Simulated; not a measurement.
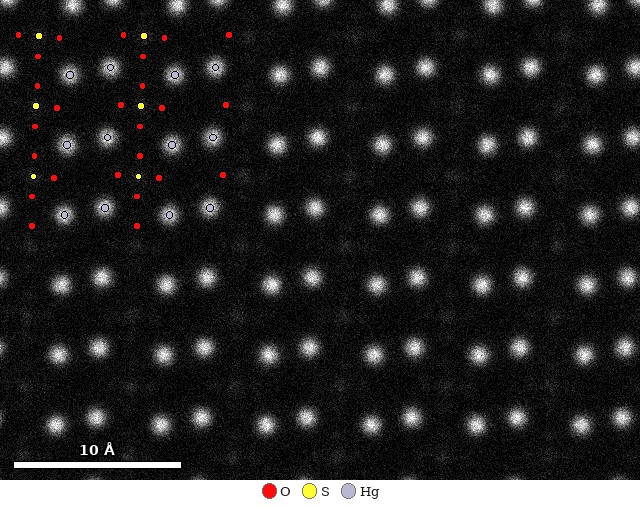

Dark-field STEM-like image of Hg2SO4 (P2/c, No. 13) along [010]. Simulated incoherent Z contrast: every atom adds Z^1.6 spread by a probe of 0.78 Å full width; channelling and multiple scattering are left out. The probe carries 15 % of its weight in a tail 2.5 times as wide. The display is stretched by a gamma of 0.8; percentages refer to the linear signal. Shot noise was added. Atomic positions: the end point of a relaxation with DFT, PAW plane waves, r2scan.

Coloured dots in one corner mark the columns of the model.

Describe what the image shows.

The columns repeat on an oblique net of 4.21 × 6.31 Å with an angle of 92° (plane group p2). The brightest columns hold 1 Hg per repeat; in falling brightness follow 1 S (about 10 %). Brightness is counted from the darkest point of the image. The O columns make no clear peak of their own: they are too faint or too near a brighter column. The shortest distance between visible columns is 2.47 Å in projection (between Hg columns). Along the beam the structure repeats every 4.46 Å (by the cell; the image doesn't show it).

| column | atoms along the beam per repeat | peak brightness |
| --- | --- | --- |
| Hg | 1 Hg | 100 % |
| S | 1 S | 10 % |
| O | 1 O | 5 % |

Run time: the run behind this (14 atoms in its input) took 12 min of wall time on 2 threads (processor not recorded). Launch command: `dft run input.yaml --threads 2 --pin off --max-ram 2560MiB --backend cpu --events-out ev --progress --plain --runs-dir out`. The program was a development build.
